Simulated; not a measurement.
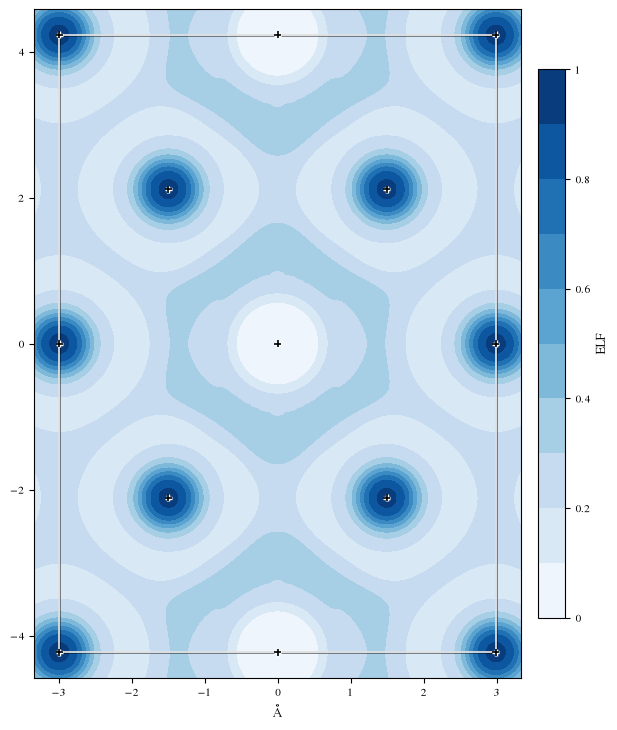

The electron localisation function on a plane through atoms (crosses mark nuclei in the plane).

The calculation used an electronic-structure code, DFT LDA, scalar-relativistic, plane waves, PAW.

Candidates:
A. Cu$_{3}$Sn, a = 5.98 Å, b = 5.98 Å, c = 5.98 Å, α = 90.00°, β = 90.00°, γ = 90.00°. Space group Fm-3m; a structure from a database of computed crystals, not necessarily the ambient phase; computed without spin polarisation.
B. GaAs, a = 5.60 Å, b = 5.60 Å, c = 5.60 Å, α = 90.00°, β = 90.00°, γ = 90.00°. Space group F-43m; a structure from a database of computed crystals, not necessarily the ambient phase.

Which system is this?

Candidate A: Cu$_{3}$Sn on the (011) plane of the conventional cell, which holds Cu and Sn. Cu–Cu (2.59 Å): the ELF is about 0.25 at the midpoint (no shared electron pair shows on this line). Cu–Sn (2.59 Å): the ELF is about 0.30 at the midpoint.

Time and hardware: of two timed runs behind this (LDA cell relaxation; inputs of 2 to 4 atoms), the shorter took 1.1 s of wall time and the longer 30 s, on 1 to 8 threads of Arm Neoverse V1 or Intel Xeon 6975P-C (Granite Rapids). The hosts were shared with other jobs. The program was a development build.
